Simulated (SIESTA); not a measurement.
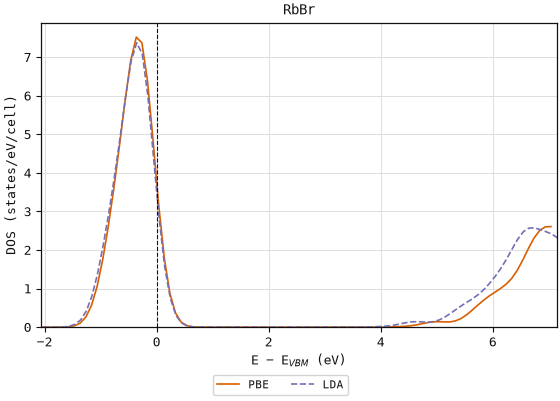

Total densities of states of rocksalt RbBr, space group Fm-3m, 2 atoms in the primitive cell (cubic a = 6.854 Å), by two methods on the same cell. The DOS curves are built from the levels of the k mesh with Gaussians 0.55 eV wide, which also blur the band edges; ripples of that width can come from the mesh. Each is counted from its own valence-band top.

Q: How do the methods compare?

A: PBE gives a gap of 4.45 eV and LDA gives a gap of 4.04 eV.

Settings. PBE: PseudoDojo 0.4 standard (PBE files), no spin polarisation, no spin-orbit coupling, 7×7×7 k mesh, Fermi-Dirac smearing of 0.05 eV (SIESTA). LDA: PseudoDojo 0.4 standard (LDA files), no spin polarisation, no spin-orbit coupling, 7×7×7 k mesh, Fermi-Dirac smearing of 0.05 eV (SIESTA).

Gaps are the smallest over all k points computed. The basis of atomic orbitals isn't converged, which shifts gaps and empty levels. Spin-orbit coupling is left out, which matters for Br. LDA, GGA and most meta-GGA functionals understate gaps.

Wall times with 2 atoms in the input: PBE band structure, 15 s on one thread of Arm Neoverse V1; LDA band structure, 36 s on one thread of AMD EPYC 7R43 (Zen 3). Launch command of the longer: `siesta RbBr.fdf > RbBr.out 2>&1`. Each time covers all that its run computed. The hosts were shared, so the times are rough.
